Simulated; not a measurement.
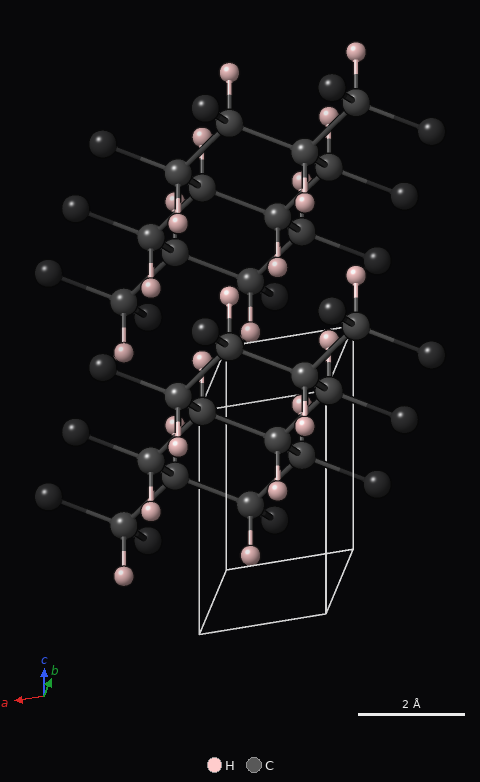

The structure (ball-and-stick view of the cell of the calculation, repeated 2 × 3 × 2, seen at an oblique angle; neighbours outside the cell are drawn fainter). Near neighbours in the crystal (not all of them lie inside the picture): H has 1 C at 1.11 Å; C has 3 C at 1.53 Å and 1 H at 1.11 Å.

## Single-point calculation, with input and output: CH

- system: CH (P-3m1, 4 atoms in the cell)
- method: DFT PBE, scalar-relativistic, plane waves, PAW, no spin polarisation

The structure derives from a Materials Project entry. It belongs to a series of runs on one base structure; here: input drawn at random. Figures and captions count atoms from 1; the log counts them from 0 in places.

## What the program printed
```
Warning: basis.ecutwfc = 299.325248705868 eV is below the records' recommended 420 eV, and the density's cutoff is lower with it unless basis.ecutrho_ratio is high enough to keep the records' density cutoff: compare with a run at a higher cutoff
Warning: output.stress: scf.convergence.dr2_threshold = 1e-7 eV (the SCF's general default) is looser than the 4e-10 eV advised for a printed stress (1e-10 eV for each atom of the cell: 4). What an SCF threshold leaves in a stress goes as its square root, and in the free energy as the threshold itself, and one threshold admits the most on a small cell: of the crystals measured, under no hybrid functional and no lock of the moments, on runs that ended without the residual-converged pass, on stresses that held no estimate of that error, the worst erred by over 100 MPa in a component at 1e-7 eV an atom and by under 5 at 1e-10. Set scf.convergence.dr2_threshold to 4e-10 eV or tighter. The threshold is an SCF's pass mark: one that does not reach it within its budget of iterations ends unconverged, or closes short of it on a stop that the run arms, and scf.convergence.dr2_threshold's page says what that costs each kind of run
Engine: dft, x86_64-unknown-linux-gnu
Pseudopotentials: kind: paw
Pseudopotential: H, paw, valence charge 1, recommended cutoff 420 eV (normal), H.paw
Pseudopotential: C, paw, valence charge 4, recommended cutoff 420 eV (normal), C.paw
Functional definition: PBE
  parameter kappa = 0.804
  parameter beta = 0.06672455060314922
  exchange = pbe_x(kappa = kappa, mu = beta*pi^2/3)
  correlation = pbe_c(beta = beta)
Crystal: 4 atoms, lattice volume = 26.976 Å³
Basis set: ecut = 299.325248705868 eV, 325 PW (Γ), exchange–correlation on 30×30×60 points (8 copies of the dense FFT grid, shifted against one another)
Bands: 9, of which v1, the nominal top of the filled ones, is band 5 counted from 1 (4 counted from 0)
Symmetry: 12 space group operations
Space group: P-3m1 (ITA 164), of the structure as read, at distance tolerance 3.0e-5 Å
k-points: 100 of 864
Non-local potential: H, projectors of the file, l = 0: 2, l = 1: 1
Non-local potential: C, projectors of the file, l = 0: 2, l = 1: 2, l = 2: 1
PAW form: soft (Blöchl's): semilocal exchange-correlation on the pseudo side does not see the compensation charge
PAW one-centre angular grid: H, 110 points (default); XC on 64 Gauss nodes
PAW one-centre angular grid: C, 110 points (default); XC on 64 Gauss nodes
Initial density: superposition of atomic densities (neutral atoms: chi_scale 0, normalization atom), corrected by the library's trained network
Initial wavefunctions: pseudopotential atomic-orbital guess
Functional: x = pbe(κ = 0.804, μ = 0.2195149727645171), c = pbe(β = 0.06672455060314922)
SCF iter   1: F=—  HF=-533.723893 eV  |F-HF|=—  |Δ(HF+E_count)|=         —  Δρ=9.15e-3  dr2=7.94e-3  ethr=1.77e-3  ⟨swp⟩=4.3  Hψ=5388  notcnv=0
preconditioner: auto → none  [insulator: Δε(μ)=3.423 eV  Ē_g=16.563 eV  σ=0.100 eV  W_gap=1.00  n_scr=2 (ndim 8)  ℏωp=22.6 eV  f_vac=0.017  D(μ)=0.00/eV (n_scr^D=0)  ε∞_Penn≈2.9]
SCF iter   2: F=—  HF=-533.729585 eV  |F-HF|=—  |Δ(HF+E_count)|=   5.69e-3  Δρ=4.72e-3  dr2=1.60e-3  ethr=7.94e-5  ⟨swp⟩=2.1  Hψ=1897  notcnv=0
SCF iter   3: F=—  HF=-533.732619 eV  |F-HF|=—  |Δ(HF+E_count)|=   3.03e-3  Δρ=7.10e-4  dr2=1.52e-4  ethr=1.60e-5  ⟨swp⟩=2.4  Hψ=1512  notcnv=0
SCF iter   4: F=—  HF=-533.732660 eV  |F-HF|=—  |Δ(HF+E_count)|=   4.16e-5  Δρ=1.51e-4  dr2=3.45e-6  ethr=1.52e-6  ⟨swp⟩=2.2  Hψ=1257  notcnv=0
SCF iter   5: F=—  HF=-533.732688 eV  |F-HF|=—  |Δ(HF+E_count)|=   2.74e-5  Δρ=2.08e-5  dr2=9.79e-8  ethr=3.45e-8  ⟨swp⟩=2.3  Hψ=1363  notcnv=0
SCF iter   6: F=-533.732688 eV  HF=-533.732688 eV  |F-HF|=3.02e-9  |Δ(HF+E_count)|=   6.81e-8  Δρ=2.54e-6  dr2=7.89e-10  ethr=9.79e-10  ⟨swp⟩=2.4  Hψ=3306  notcnv=0
SCF 1 converged in 6 iterations: F = -533.732688 eV  dr2 = 7.89e-10
  greatest PAW one-centre occupation: 0.648 electrons in one spin orbital (limit 2), on the C atom at site 3 (counted from 0), in its partial waves of l = 0
```

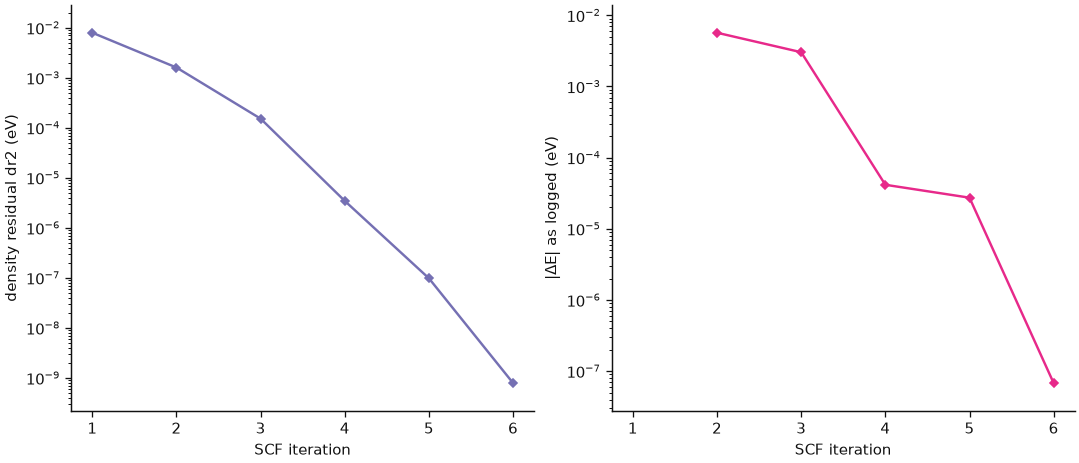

Convergence of the self-consistent field: density residual dr2 and size of the energy change against the SCF iteration. The residual falls at every step.

```
SCF converged after 6 iterations
Free energy (F): -533.732688 eV
Harris-Foulkes:  -533.732688 eV  (|F-HF|=3.02e-9)
Internal energy: -533.732688 eV  (E = F + TS)
E sigma→0 (E₀):  -533.732688 eV
Fermi energy:    5.103116 eV
--- Per-component energies (eV) ---
  E_band       = -36.395935
  E_kinetic    = 212.935199
  E_local      = -496.517058  (includes V_loc(G=0)·N_el)
  E_nonlocal   = 55.464932
  E_hartree    = 175.248542
  E_xc         = -115.732846
  E_vxc        = -144.446069  (∫ρ·V_xc dr)
  E_paw        = -199.218512  (= ΣΔE_a)
  E_vpaw       = -14.326925  (= ΣTr[D̂ρ^β])
  E_aug_tail   = -0.002843  (compensation charges beyond the density's cutoff)
  E_ewald      = -165.910103
  E_smearing   = -0.000000  (= −TS)
  E_closure    = 0.000000  (closes the sum)
  Σ components = -533.732688   (vs F -533.732688, Δ=0.00e0)
--- Forces (eV/Å), atoms counted from 1 ---
  atom   1  H      0.00000000     0.00000000     0.26197161
  atom   2  H     -0.00000000    -0.00000000    -0.26197161
  atom   3  C     -0.00000000     0.00000000    -0.15112683
  atom   4  C      0.00000000    -0.00000000     0.15112683
  max |Σ_I F_I| component: 2.78e-17 eV/Å
--- Stress (GPa, compression-positive) ---
        2.865895      -0.000000       0.000000
       -0.000000       2.865895      -0.000000
        0.000000      -0.000000       4.810004
  P = ⅓ Tr σ = 3.5139 GPa (35.139 kbar)
--- Band table (eV; the first three rows and the last of 100) ---
  k-point 0: bands = ["-14.2465", "-6.2072", "-0.3291", "3.3861", "3.3861", "10.4848", "12.4336", "12.4382", "12.4382"]
  k-point 1: bands = ["-14.2360", "-6.3413", "0.0556", "3.3875", "3.3875", "9.3010", "12.4400", "12.4400", "13.2005"]
  k-point 2: bands = ["-14.2147", "-6.5757", "0.9085", "3.3871", "3.3871", "7.6309", "12.4529", "12.4529", "13.8784"]
  k-point 99: bands = ["-7.5119", "-7.5119", "-3.9461", "-0.7766", "-0.7766", "10.8992", "15.0022", "15.0022", "16.3420"]
```

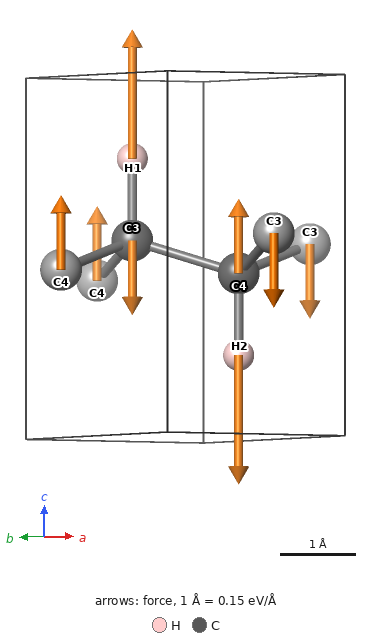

Forces on the atoms as orange arrows (ball-and-stick view of the cell of the calculation, seen at an oblique angle; neighbours outside the cell are drawn fainter; atoms are numbered from 1 in the order of the input). The largest act on H1, H2 (0.26 eV/Å); C3, C4 (0.15 eV/Å). The geometry is not a stationary point of this energy.

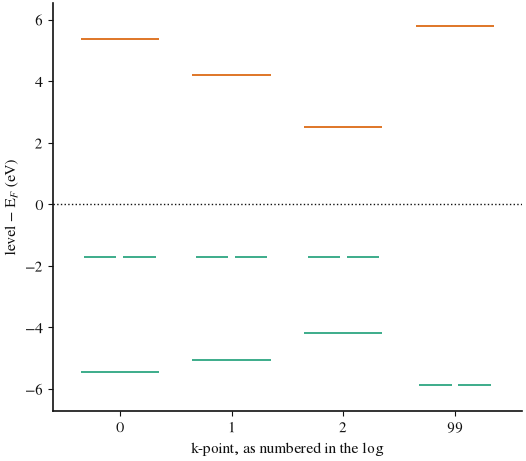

Kohn–Sham levels near the Fermi level (dotted) at the few k-points that the log prints; levels within 0.02 eV of each other stand side by side. Among these points the highest filled and lowest empty levels are 4.24 eV apart; the gap on the full mesh, 3.42 eV, has an edge at a point that isn't printed.

The run was set up as follows.

## Input
```yaml
crystal:
  lattice:
    - [2.5281676507, 0.0, 0.0]
    - [-1.2640838253, 2.1894574105, 0.0]
    - [0.0, 0.0, 4.8734453]
  atoms:
    - { symbol: H, position: [0.3333333333, 0.6666666667, 0.77382808] }
    - { symbol: H, position: [0.6666666667, 0.3333333333, 0.22617192] }
    - { symbol: C, position: [0.3333333333, 0.6666666667, 0.54708427] }
    - { symbol: C, position: [0.6666666667, 0.3333333333, 0.45291573] }
basis:
  ecutwfc: "11 Ha"
kpoints:
  mp_grid: { grid: [12, 12, 6] }
hamiltonian:
  xc: pbe
scf:
  occupations: { method: gaussian, width: 0.1 }
  max_iter: 30
  convergence: { dr2_threshold: "1e-7 eV" }
output:
  forces: true
  stress: true
  eigenvalues: true
```

Run as:
```bash
dft run input.yaml --threads 1 --pin off --max-ram 1331MiB --backend cpu --events-out ev --progress --plain --runs-dir out
```

## Summary

- outcome: converged
- space group (tolerance 0.01 Å): P-3m1 (164)
- electrons treated: 10
- free energy: −533.7327 eV
- Fermi energy: 5.103 eV
- gap on the k-point mesh: 3.42 eV
- pressure: 3.51 GPa
- largest force (length of the vector): 0.262 eV/Å
- hardware: 1 thread of an x86-64 CPU, shared host
- wall time: 0.78 s
- peak memory: 0.37 GiB

## Remarks

The program warns: the cutoff is below the recommended one; the SCF threshold is looser than advised for the printed stress.
